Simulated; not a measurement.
**Mg$_{8}$NO$_{8}$ (cell with a defect): density, localisation and related maps**

```yaml
crystal:
  lattice:
    - [0.00000, 4.39600, 4.39600]
    - [4.39600, 0.00000, 4.39600]
    - [4.39600, 4.39600, 0.00000]
  atoms:
    - { symbol: Mg, position: [0.00722, 0.00779, 0.97796] }
    - { symbol: O, position: [0.24838, 0.24887, 0.25455] }
    - { symbol: Mg, position: [0.00718, 0.00776, 0.50681] }
    - { symbol: O, position: [0.24836, 0.24886, 0.74803] }
    - { symbol: Mg, position: [0.99366, 0.50259, 0.00180] }
    - { symbol: O, position: [0.29677, 0.73479, 0.23416] }
    - { symbol: Mg, position: [0.00704, 0.47951, 0.50663] }
    - { symbol: O, position: [0.24834, 0.75552, 0.74799] }
    - { symbol: Mg, position: [0.50217, 0.99398, 0.00185] }
    - { symbol: O, position: [0.73429, 0.29752, 0.23404] }
    - { symbol: Mg, position: [0.47858, 0.00774, 0.50675] }
    - { symbol: O, position: [0.75496, 0.24886, 0.74801] }
    - { symbol: Mg, position: [0.50211, 0.50258, 0.00177] }
    - { symbol: O, position: [0.73447, 0.73484, 0.23419] }
    - { symbol: Mg, position: [0.50210, 0.50257, 0.49342] }
    - { symbol: O, position: [0.73450, 0.73488, 0.79627] }
    - { symbol: N, position: [0.87500, 0.87588, 0.37443] }
```

PAW files of the earlier set (soft_1); spin-polarised.

The calculation used DFT LDA, scalar-relativistic, plane waves, PAW.

Core electrons are frozen (PAW), and the valence fields are smoothed inside the atomic spheres.

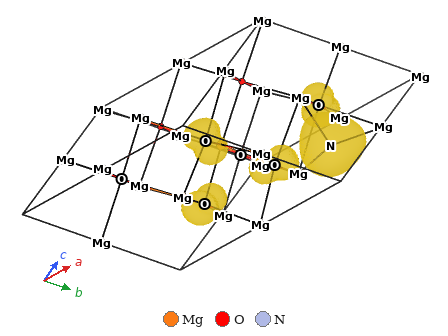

Figure 1. Isosurface of the spin density at +0.06 e/Å³ (yellow), seen at an oblique angle. Sticks mark near contacts.

Question: Where is the spin, and how is it ordered?

Answer: The spin density sits on N: +1.4 μB in one cell of 17 atoms, with smaller moments on other sites: O (up to +0.30 μB): with much of the spin spread outside that site. The cell of the calculation (17 atoms) carries 3.0 μB of net spin moment.

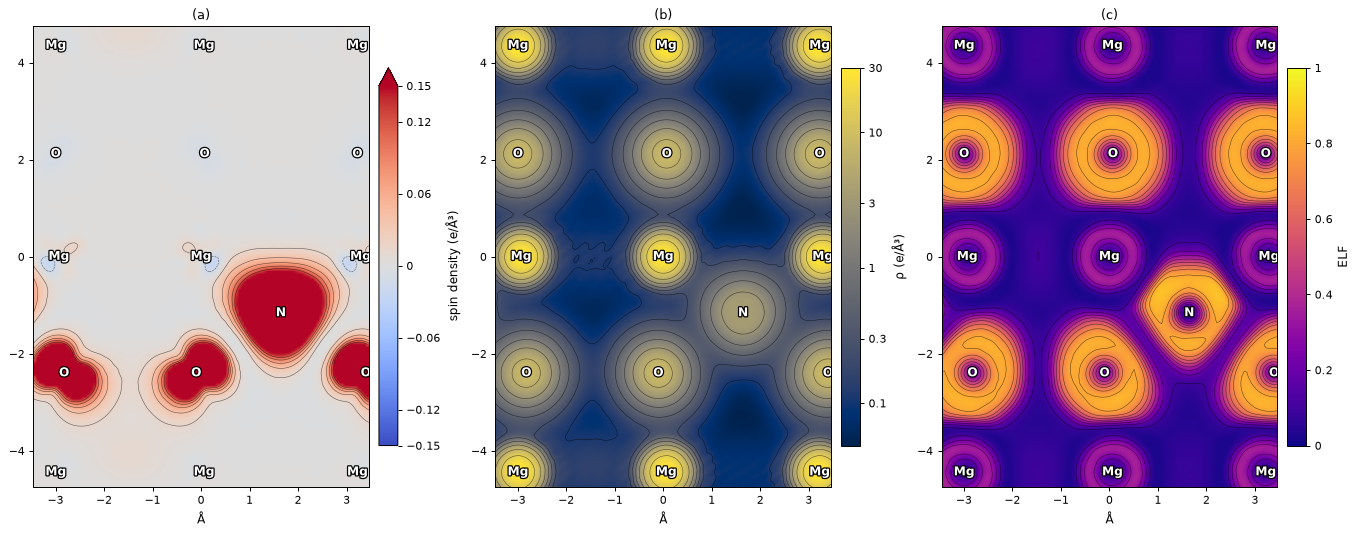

Figure 2. (a) spin density (up minus down); (b) valence pseudo-density; (c) electron localisation function on the (11̄0) plane of the calculation cell.

Question: What does the map show?

Answer: Atoms in the plane: Mg, O and N. Mg–N (2.01 Å): the density is about 0.42 e/Å³ at the midpoint; the ELF peaks at about 0.85 in the valence shell of N, 0.7 Å from its nucleus, and falls to about 0.10 next to Mg; a closed-shell, largely ionic contact. Mg–O (2.05 Å): the density is about 0.38 e/Å³ at the midpoint; the ELF peaks at about 0.85 in the valence shell of O, 0.6 Å from its nucleus, and is about 0.35 at the midpoint: an ionic contact with no shared pair. Mg–O (2.12 Å): ρ is about 0.33 e/Å³ halfway; the ELF peaks at about 0.85 in the valence shell of O, 0.6 Å from its nucleus, and is about 0.35 at the midpoint: an ionic contact with no shared pair. Mg–O (2.23 Å): the density is about 0.26 e/Å³ at the midpoint; the ELF peaks at about 0.85 in the valence shell of O, 0.6 Å from its nucleus, and is about 0.35 at the midpoint: a closed-shell, largely ionic contact. Between the atoms the lowest density in this plane is 0.05 e/Å³.

Question: Does the calculation make it a metal, or give it a gap?

Answer: It is gapped, with a Kohn–Sham gap of 0.74 eV on the k-point mesh, an upper bound to the gap of this method.

Cost: the LDA relaxation behind this (17 atoms in its input) took 18 s of wall time on 4 threads of AMD EPYC 9B45 (Zen 5), with a peak memory of 0.86 GiB. The command was `dft run input.yaml --threads 4 --pin off --max-ram 10240MiB --backend cpu --events-out ev --progress --plain --runs-dir out`. The host was shared with other jobs. The program was a development build.
